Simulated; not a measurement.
System: ZnCdSeS, space group P3m1 (No. 156), 4 atoms in the cell.

```cif
data_structure
_symmetry_space_group_name_H-M 'P3m1'
_symmetry_Int_Tables_number 156
_cell_length_a 4.0429
_cell_length_b 4.0429
_cell_length_c 6.7730
_cell_angle_alpha 90.000
_cell_angle_beta 90.000
_cell_angle_gamma 120.000
_cell_volume 95.88
loop_
_atom_site_label
_atom_site_type_symbol
_atom_site_symmetry_multiplicity
_atom_site_Wyckoff_symbol
_atom_site_fract_x
_atom_site_fract_y
_atom_site_fract_z
_atom_site_occupancy
Zn1 Zn 1 b 0.33333 0.66667 0.99046 1
Cd1 Cd 1 a 0.00000 0.00000 0.51828 1
Se1 Se 1 b 0.33333 0.66667 0.35146 1
S1 S 1 a 0.00000 0.00000 0.89180 1
```

Computed with an electronic-structure code: DFT, PBE, plane waves, PAW, no spin polarisation, 12×12×4 k mesh, Fermi-Dirac smearing of 0.02 eV.

What does the calculation give for the electronic structure? The path is Γ–M–K–Γ–A–L–H–A|L–M|H–K.

The bands leave a gap. The gap along this path is 0.66 eV and direct: both edges lie at Γ. Two bands meet at the valence-band top at Γ: it is doubly degenerate (spin aside). The top valence band spans 2.1 eV and the lowest conduction band 3.5 eV. The direct gaps are 2.10 eV at A, 3.68 eV at L and 3.66 eV at M.

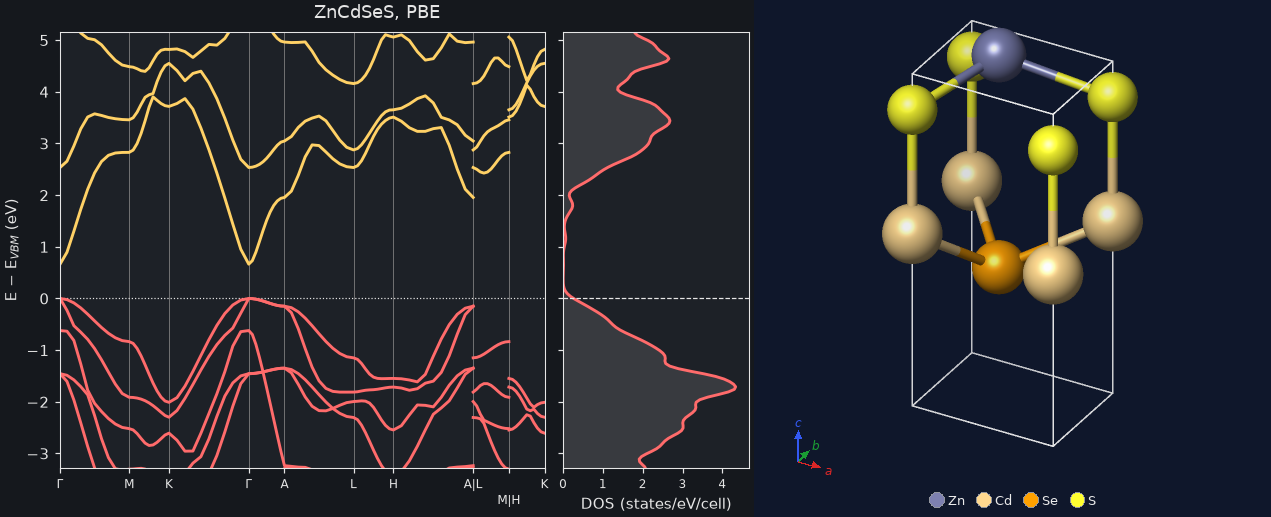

Band structure and density of states, beside the structure. Energies are counted from the top of the valence band. The curve is built from the levels of the k mesh with Gaussians 0.3 eV wide, which also blur the band edges.

Run time: the PBE band structure behind this (4 atoms in its input) took 18 s of wall time on 2 threads of Arm Neoverse V1, with a peak memory of 0.47 GiB. Launch command: `dft run input.yaml --threads 2 --pin off --max-ram 2211MiB --backend cpu --events-out ev --progress --plain --runs-dir out`. The host was shared, so the time is rough. The program was a development build.
